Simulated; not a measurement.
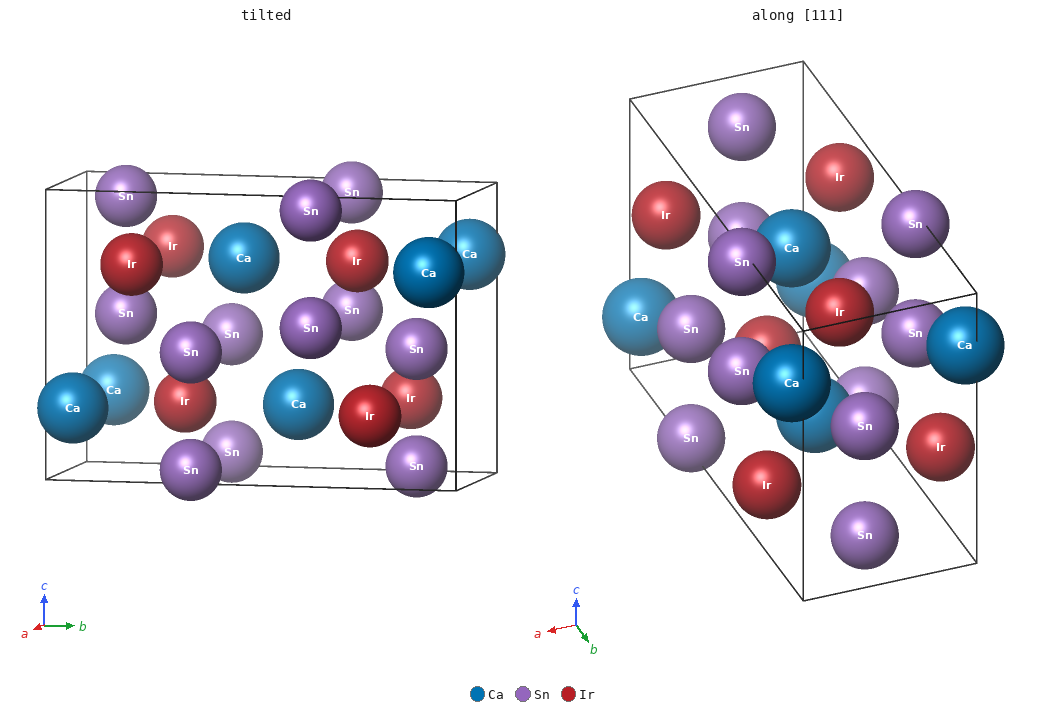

Crystal structure, spheres-only style, seen slightly off an axis and along [111]. The conventional unit cell is outlined; an atom on or near a face, edge or corner is repeated at each equivalent position. Cell: a = 4.207 Å, b = 10.430 Å, c = 7.201 Å, α = 90.00°, β = 90.00°, γ = 90.00°.

Notes on the structure:

- The formula is CaSn2Ir.
- Space group: Cmcm (No. 63). Lattice: base-centred orthorhombic.
- The cell comprises 4 formula units: 4 Ca, 8 Sn, 4 Ir.

The structure was taken from a structure listed in the Materials Project, with elements exchanged, so it need not be a known form of the compound. The cell was then strained or its atoms displaced on purpose. It was run through an electronic-structure code as a DFT input.

At this level of theory the cell isn't at rest (compressed, at 13 GPa and force components up to 1.0 eV/Å), so its distances can differ from those at equilibrium, the more so the softer the solid.

Timing: the PBEsol single point behind this (8 atoms in its input) took 72 s of wall time on one thread of Arm Neoverse V2, with a peak memory of 1 GiB. The host was shared, so the time is rough. The program was a development build.
